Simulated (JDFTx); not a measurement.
## MoP: 7 runs along one coordinate

System: MoP (P-6m2, 2 atoms in the cell).
Method: Kohn-Sham DFT of a periodic cell, PBE, PseudoDojo-SR-PBE-0.5-standard, no spin polarisation (JDFTx 1.7.0 (patched build)).

The 7 runs differ only in the geometry, by an even scaling of the cell at fixed fractional positions. The structure derives from an entry of the Crystallography Open Database.

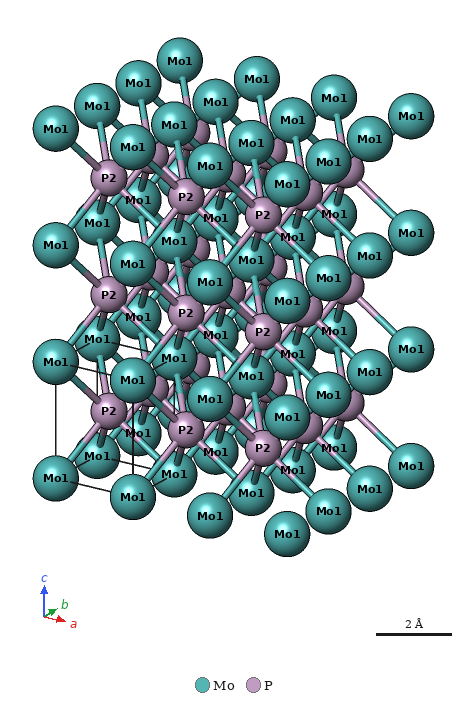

Figure 1. The structure of run 4 (ball-and-stick view of the cell of the calculation, repeated 3 × 3 × 3, seen slightly off an axis; atoms are numbered from 1 in the order of the input).

## Input of run 4
```
lattice \
    6.0905872997    -3.0452936498     0.0000000000 \
    0.0000000000     5.2746033255     0.0000000000 \
    0.0000000000     0.0000000000     6.0301160637
coords-type Lattice
ion Mo     0.0000000000     0.0000000000     0.0000000000 1
ion P      0.3333333333     0.6666666667     0.5000000000 1

ion-species pseudo/Mo.upf
ion-species pseudo/P.upf
elec-cutoff 40
elec-ex-corr gga-PBE
kpoint-folding 10 10 8
elec-smearing Fermi 0.0018374661
elec-n-bands 15
electronic-SCF nIterations 100 energyDiffThreshold 1e-08
electronic-minimize nIterations 30 energyDiffThreshold 1e-7
forces-output-coords Cartesian

dump-name run.$VAR
dump End Ecomponents EigStats BandEigs Kpoints Forces Stress ElecDensity Dtot KEdensity
```

Command:
```bash
jdftx -c 1 -i MoP.in -o MoP.out
```

Lattice vectors (Å) and fractional positions of run 4:
```
   3.223000    0.000000    0.000000
  -1.611500    2.791200    0.000000
   0.000000    0.000000    3.191000
Mo  0.000000  0.000000  0.000000
P   0.333333  0.666667  0.500000
```

Run 6 differs from it as follows:
```diff
-    6.0905872997    -3.0452936498     0.0000000000 \
-    0.0000000000     5.2746033255     0.0000000000 \
-    0.0000000000     0.0000000000     6.0301160637
+    6.1707357974    -3.0853678988     0.0000000000 \
+    0.0000000000     5.3440139606     0.0000000000 \
+    0.0000000000     0.0000000000     6.1094687961
```

## Results, with one run withheld

```tsv
run	volume per atom (Å³)	free energy per atom, from the lowest run given (meV)	pressure (GPa)
1	13.492	58.21	19.40
2	13.779	29.02	13.25
3	14.066	10.28	7.72
4	14.353	0.93	2.76
5	14.640	0.00	−1.70
6	14.927	?	?
7	15.214	20.10	−9.29
```

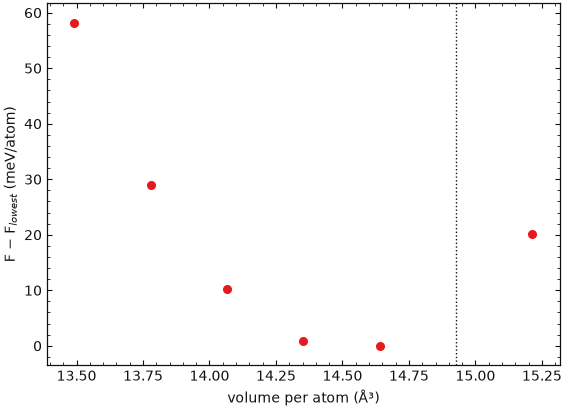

Figure 2. Free energy per atom of the runs given; the dotted line marks run 6.

Fit the runs given and predict run 6.

A cubic polynomial in V^(−2/3) (the Birch–Murnaghan form), fitted to the 6 runs given, misses them by under 0.01 meV per atom. With x = V^(−2/3) − 0.17022 Å⁻², it reads F = 3.579 + 3673.3 x + 8.1265e+05 x² + 9.8742e+05 x³ (meV per atom). At run 6 it gives 6.65 meV per atom, and the run itself gives 6.65. The slope of the fit gives a pressure −dF/dV of −5.68 GPa there, and the run prints −5.70 GPa. The fit has its minimum at 14.529 Å³ per atom, where V d²F/dV² gives 223 GPa. Cell shape and fractional positions are held, so this is the stiffness under even scaling; the relaxed bulk modulus wasn't computed.

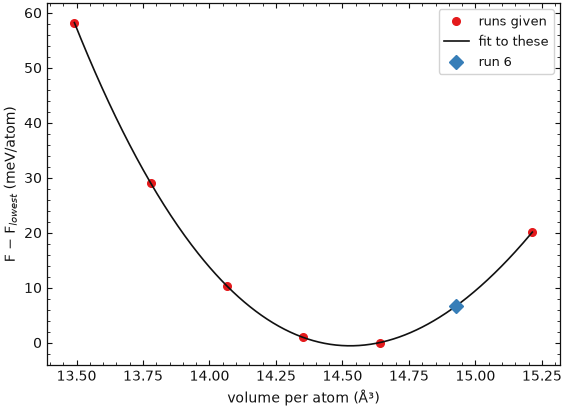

Figure 3. The fit and the withheld run.

## Some lines of the output (run 6)
```
[...]
unit cell volume = 201.469
     Etot =      -75.1272890808895255
        F =      -75.1274591081526069
	HOMO-LUMO gap: +0.002356
	Optical gap  : +0.029844 at state 65 ( [ +0.300000 +0.300000 +0.000000 ] spin 0 )
```

Cost: 7 timed runs behind this (PBE equation of state; inputs of 2 atoms) took 84 to 92 s of wall time each (median 91 s), on one thread of Arm Neoverse V1. The hosts were shared with other jobs, which can slow a run.
